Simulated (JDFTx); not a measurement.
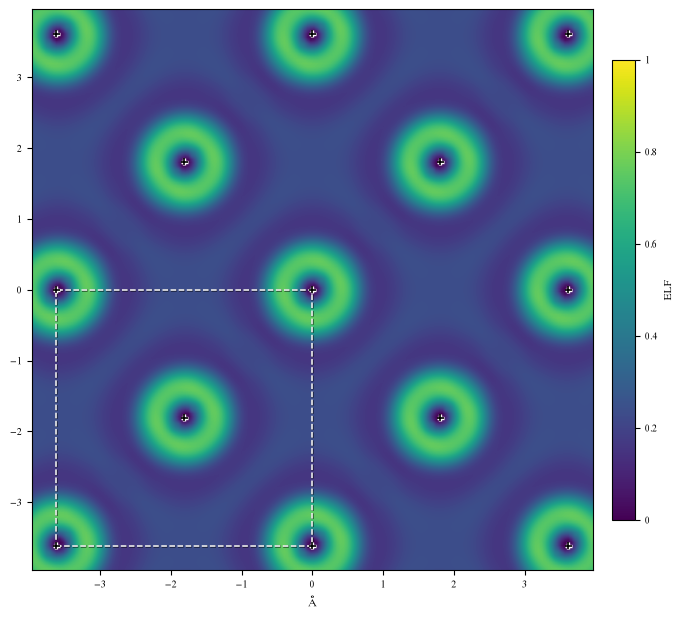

The ELF on a plane through atoms (crosses mark nuclei in the plane).

Level of theory: Kohn-Sham DFT of a periodic cell, PBEsol, PseudoDojo-SR-PBEsol-0.4.1-standard (JDFTx 1.7.0 (patched build)).

Candidates:
A. Cu, a = 3.62 Å, b = 3.62 Å, c = 3.62 Å, α = 90.00°, β = 90.00°, γ = 90.00°. Space group Fm-3m; computed pressure about −7 GPa in this cell.
B. CsAu, a = 4.20 Å, b = 4.20 Å, c = 4.20 Å, α = 90.00°, β = 90.00°, γ = 90.00°. Space group Pm-3m.
C. MoS2, a = 3.18 Å, b = 3.18 Å, c = 21.67 Å, α = 90.00°, β = 90.00°, γ = 120.00°. Space group P-3m1; a structure from a database of computed crystals, not necessarily the ambient phase.

Which system is this?

Answer. Candidate A: Cu on the (010) plane of the conventional cell, which holds Cu. Cu–Cu (2.56 Å): the ELF is about 0.20 at the midpoint: no shared electron pair shows on this line.

Wall time of the runs: PBEsol equation of state (2 runs), 37 s to 2.9 min each; PBEsol single point (6 atoms), 22 min. They ran on one thread of Arm Neoverse V1 or Arm Neoverse V2. Each time covers all that its run computed. The hosts were shared, so the times are rough.
